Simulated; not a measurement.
**SnO₂: single-point calculation**

The run: single-point calculation of SnO₂ (3 atoms in the cell). Method and program: DFT r2SCAN, scalar-relativistic, plane waves, PAW, no spin polarisation.

The structure derives from a Materials Project entry. Figures and captions count atoms from 1; the log counts them from 0 in places.

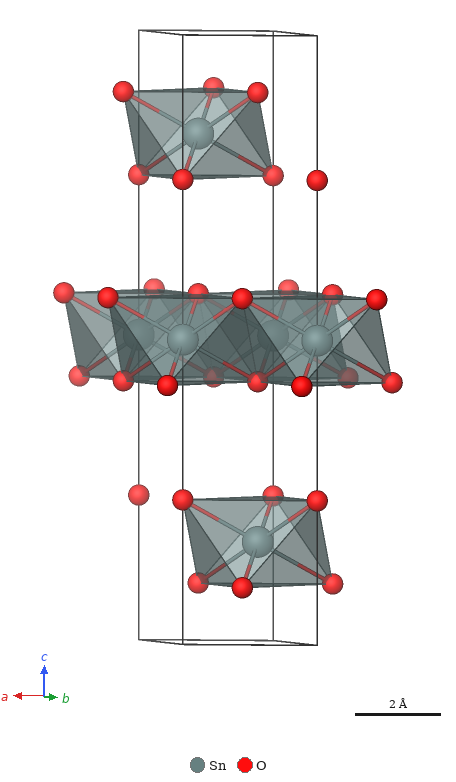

*The input geometry (polyhedral view of the cell 3 times as large as that of the calculation, set on its symmetry axes, seen at an oblique angle; polyhedra are completed across the faces of the cell). An atom can appear more than once, as a periodic image.*

### Summary

- outcome: converged
- space group (tolerance 0.01 Å): R-3m (166)
- electrons treated: 26
- free energy: −7175.5234 eV
- Fermi energy: 6.879 eV
- gap on the k-point mesh: 2.44 eV
- pressure: −7.18 GPa
- largest force (length of the vector): 0.631 eV/Å
- hardware: 1 thread of Intel Xeon @ 2.70GHz, 189 GiB of memory available, shared host
- wall time: 16 s
- peak memory: 0.54 GiB

The cell is under a tension of 7.2 GPa at this level, so it is not at its volume of zero pressure.

### The input
```yaml
crystal:
  lattice:
    - [1.6170930752, 0.9336291223, 4.800592584]
    - [-1.6170930752, 0.9336291223, 4.800592584]
    - [0.0, -1.8672582446, 4.800592584]
  atoms:
    - { symbol: Sn, position: [0.5, 0.5, 0.5] }
    - { symbol: O, position: [0.23717, 0.23717, 0.23717] }
    - { symbol: O, position: [0.76283, 0.76283, 0.76283] }
basis:
  ecutwfc: 500
kpoints:
  mp_grid: { grid: [12, 12, 12] }
hamiltonian:
  xc: r2scan
scf:
  occupations: { method: gaussian, width: 0.05 }
output:
  forces: true
  stress: true
  eigenvalues: true
  write_density: true
  write_potential: true
  elf: true
  volumetric_format: npy
```

Run as:
```bash
dft run input.yaml --threads 1 --pin off --max-ram 2560MiB --backend cpu --events-out ev --progress --plain --runs-dir out
```

### The program's output
```
basis.fft_grid_basis auto: the FFT boxes are laid along the combinations [[1, -1, 0], [0, 1, 0], [0, -1, 1]] of the cell's own vectors, 3.234, 5.151 and 3.234 Å long. The dense box has 24×40×24 points. Along the cell's own vectors, as sized, it would have 40×40×40, 2.78 times as many. Of the 12 symmetry operations that the crystal satisfies within crystal.symmetry.tolerance (time reversal apart; of a slab, those that keep its plane) the dense box along the cell's own vectors carries 12, and the one as laid loses 8 of those. basis.fft_grid_basis: typed keeps the cell's own vectors: state it where this run's energies or levels are differenced outside the engine with another run's, or held beside a run that keeps those vectors. Those combinations have planes normal to reciprocal vector 3, as the cell's own vectors have. Each planar average written beside output.write_density, output.write_potential has a row for each plane of the box: 24. The volumetric files lie along those combinations, not along the cell's own vectors: a cube or XSF file states them, and fields.json those of NumPy files.
Engine: dft, x86_64-unknown-linux-gnu
Pseudopotentials: kind: paw
Pseudopotential: Sn, paw, valence charge 14, recommended cutoff 500 eV (meta_gga), Sn.paw
Pseudopotential: O, paw, valence charge 6, recommended cutoff 500 eV (meta_gga), O.paw
Functional definition: r2SCAN
  parameter k0 = 0.174
  parameter k1 = 0.065
  parameter a1 = 4.9479
  exchange = r2scan_x(k0 = k0, k1 = k1, a1 = a1)
  correlation = r2scan_c
Crystal: 3 atoms, lattice volume = 43.487 Å³
Basis set: ecut = 500 eV, 1091 PW (Γ), FFT grids on a1−a2, a2, −a2+a3, exchange–correlation on 96×160×96 points (64 copies of the dense FFT grid, shifted against one another)
Bands: 17, of which v1, the nominal top of the filled ones, is band 13 counted from 1 (12 counted from 0)
Symmetry: 12 space group operations
Space group: R-3m (ITA 166), of the structure as read, at distance tolerance 3.5e-5 Å
k-points: 189 of 1728
Non-local potential: Sn, projectors of the file, l = 0: 2, l = 1: 2, l = 2: 2, l = 3: 2
Non-local potential: O, projectors of the file, l = 0: 2, l = 1: 2, l = 2: 1
PAW form: soft (Blöchl's): semilocal exchange-correlation on the pseudo side does not see the compensation charge
PAW frozen core: Sn, regenerated for the run's functional (the file was generated under x = pbe(κ = 0.804, μ = 0.2195149727645171), c = pbe(β = 0.06672455060314922))
PAW frozen core: O, regenerated for the run's functional (the file was generated under x = pbe(κ = 0.804, μ = 0.2195149727645171), c = pbe(β = 0.06672455060314922))
PAW one-centre angular grid: Sn, 590 points (default); XC on 249 of its mesh's 2787 points in the sphere
PAW one-centre angular grid: O, 302 points (default); XC on 160 Gauss nodes
Initial density: superposition of atomic densities (neutral atoms: chi_scale 0, normalization atom), corrected by the library's trained network
Initial wavefunctions: pseudopotential atomic-orbital guess
Functional: x = r2scan, c = r2scan; τ floored in thin density (d = 2e-4 eV/Å³)
SCF iter   1: F=—  HF=-7175.472930 eV  |F-HF|=—  |Δ(HF+E_count)|=         —  Δρ=1.01e-2  dr2=3.75e-2  dr2_τ=1.11e-1  ethr=1.77e-3  ⟨swp⟩=6.0  Hψ=17550  notcnv=0
preconditioner: auto → none  [insulator: Δε(μ)=2.512 eV  Ē_g=20.829 eV  σ=0.050 eV  W_gap=1.00  n_scr=14 (ndim 8)  ℏωp=28.7 eV  f_vac=0.168  D(μ)=0.00/eV (n_scr^D=0)  ε∞_Penn≈2.9]
SCF iter   2: F=—  HF=-7175.523819 eV  |F-HF|=—  |Δ(HF+E_count)|=   5.09e-2  Δρ=5.67e-3  dr2=4.92e-3  dr2_τ=1.34e-3  ethr=1.44e-4  ⟨swp⟩=2.0  Hψ=6994  notcnv=0
SCF iter   3: F=—  HF=-7175.523566 eV  |F-HF|=—  |Δ(HF+E_count)|=   2.53e-4  Δρ=2.07e-3  dr2=1.39e-3  dr2_τ=1.12e-4  ethr=1.89e-5  ⟨swp⟩=2.0  Hψ=4966  notcnv=0
SCF iter   4: F=—  HF=-7175.523405 eV  |F-HF|=—  |Δ(HF+E_count)|=   1.60e-4  Δρ=4.12e-4  dr2=6.99e-5  dr2_τ=5.27e-6  ethr=5.36e-6  ⟨swp⟩=2.1  Hψ=4325  notcnv=0
SCF iter   5: F=—  HF=-7175.523387 eV  |F-HF|=—  |Δ(HF+E_count)|=   1.86e-5  Δρ=7.93e-5  dr2=8.94e-7  dr2_τ=2.21e-7  ethr=2.69e-7  ⟨swp⟩=2.2  Hψ=4525  notcnv=0
SCF iter   6: F=-7175.523387 eV  HF=-7175.523387 eV  |F-HF|=3.48e-8  |Δ(HF+E_count)|=   1.66e-7  Δρ=1.85e-5  dr2=5.11e-8  dr2_τ=6.82e-9  ethr=3.85e-10  ⟨swp⟩=10.8  Hψ=25575  notcnv=0
SCF 1 converged in 6 iterations: F = -7175.523387 eV  dr2 = 5.11e-8
  greatest PAW one-centre occupation: 0.995 electrons in one spin orbital (limit 2), on the Sn atom at site 0 (counted from 0), in its partial waves of l = 2
SCF converged after 6 iterations
Free energy (F): -7175.523387 eV
Harris-Foulkes:  -7175.523387 eV  (|F-HF|=3.48e-8)
Internal energy: -7175.523387 eV  (E = F + TS)
E sigma→0 (E₀):  -7175.523387 eV
Fermi energy:    6.878717 eV
--- Per-component energies (eV) ---
  E_band       = -153.413095
  E_kinetic    = 538.511663
  E_local      = -1979.536208  (includes V_loc(G=0)·N_el)
  E_nonlocal   = 64.732723
  E_hartree    = 984.350670
  E_xc         = -517.452698
  E_vxc        = -311.102879  (∫ρ·V_xc dr)
  E_paw        = -4490.304776  (= ΣΔE_a)
  E_vpaw       = -454.756776  (= ΣTr[D̂ρ^β])
  E_aug_tail   = 0.001998  (compensation charges beyond the density's cutoff)
  E_vtau       = 20.041713  (kinetic-family band-sum trace: ∫τ·v_τ [+ j·A + Jᵃ·Aᵃ] dr)
  E_ewald      = -1776.498197
  E_core_change = 0.671438  (= ΣΔE_core)
  E_smearing   = -0.000000  (= −TS)
  E_closure    = 0.000000  (closes the sum)
  Σ components = -7175.523387   (vs F -7175.523387, Δ=0.00e0)
--- Forces (eV/Å), atoms counted from 1 ---
  atom   1  Sn     0.00000000     0.00000000     0.00000000
  atom   2  O     -0.00000000    -0.00000000    -0.63120513
  atom   3  O      0.00000000     0.00000000     0.63120513
  max |Σ_I F_I| component: 2.22e-16 eV/Å
--- Stress (GPa, compression-positive) ---
       -7.711137       0.000000      -0.000000
       -0.000000      -7.711137       0.000000
       -0.000000       0.000000      -6.106439
  P = ⅓ Tr σ = -7.1762 GPa (-71.762 kbar)
--- Band table (eV; the first three rows and the last of 189) ---
  k-point 0: bands = ["-14.9543", "-14.7116", "-14.7116", "-14.5252", "-14.5252", "-13.1110", "-11.4472", "1.7690", "4.4159", "4.4159", "4.7844", "4.7844", "5.5503", "8.0956", "12.0812", "17.6171", "17.6171"]
  k-point 1: bands = ["-14.9259", "-14.7751", "-14.6971", "-14.5420", "-14.5260", "-13.0682", "-11.3330", "1.6991", "3.9870", "4.2194", "4.6275", "4.8809", "5.5931", "8.5382", "12.3685", "16.7858", "17.7762"]
  k-point 2: bands = ["-14.9885", "-14.8128", "-14.6607", "-14.5673", "-14.5244", "-12.9317", "-11.0501", "1.4096", "3.2860", "3.8437", "4.2147", "4.9905", "5.6071", "9.5041", "13.0749", "15.8127", "18.1894"]
  k-point 188: bands = ["-14.9536", "-14.7114", "-14.7114", "-14.5251", "-14.5251", "-13.0114", "-11.5825", "2.1804", "4.3520", "4.3520", "4.4187", "4.8358", "4.8358", "9.3508", "11.9516", "17.8064", "17.8064"]
```

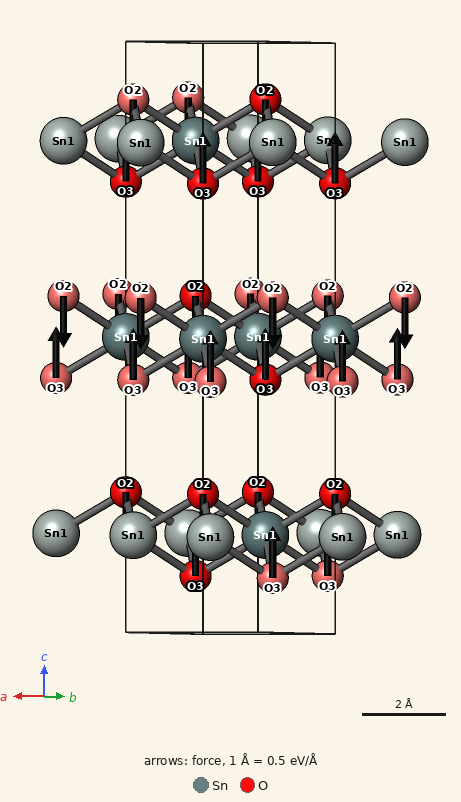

*Forces on the atoms as black arrows (ball-and-stick view of the cell 3 times as large as that of the calculation, set on its symmetry axes, seen at an oblique angle; neighbours outside the cell are drawn fainter; atoms are numbered from 1 in the order of the input).*

The largest act on O2, O3 (0.63 eV/Å). The geometry is not a stationary point of this energy.

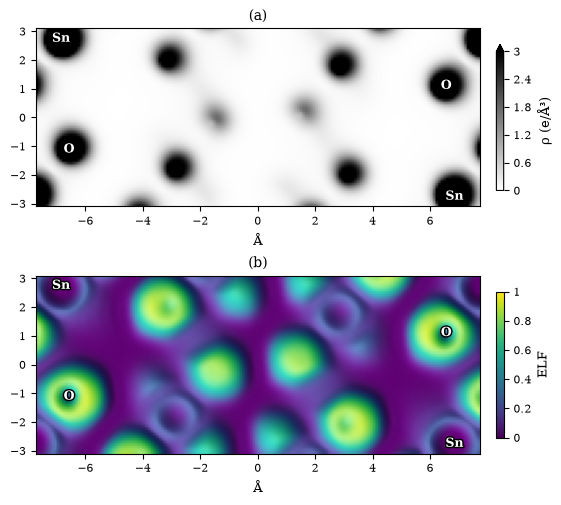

*(a) valence pseudo-density; (b) electron localisation function on the (111) plane of the conventional cell.*

Atoms in the plane: Sn and O. Away from the nuclei the density in this plane falls to 0.007 e/Å³ at its lowest. The plotted fields are those of the smooth pseudo-waves, so they aren't physical inside the PAW spheres.

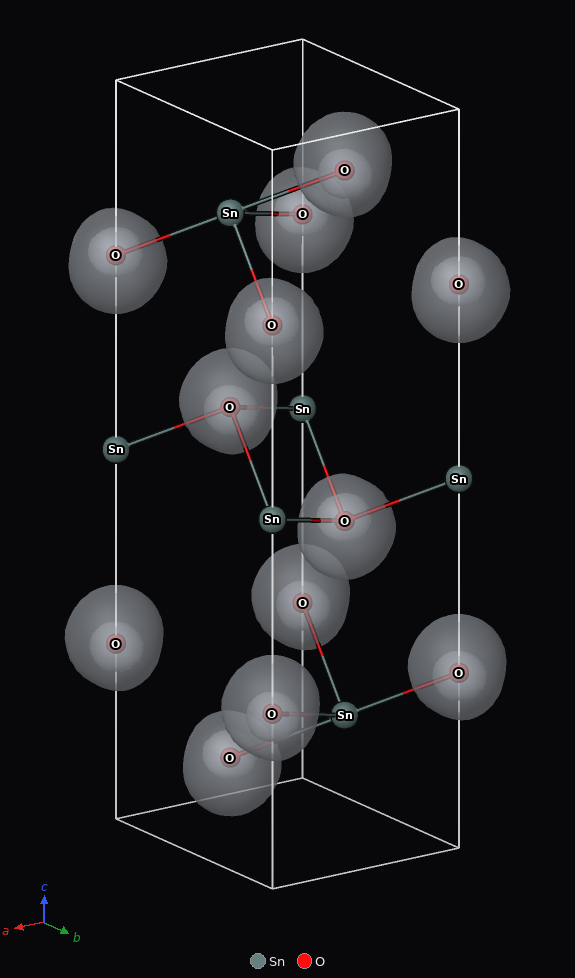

*Isosurface of the ELF at 0.75 (grey), seen at an oblique angle. Only the valence region is drawn (cores and ρ < 0.01 e/Å³ removed). Sticks mark near contacts. The outline is the cell set on symmetry axes.*

Values along some short contacts: Sn–O (2.13 Å): the ELF is about 0.25 at the midpoint.
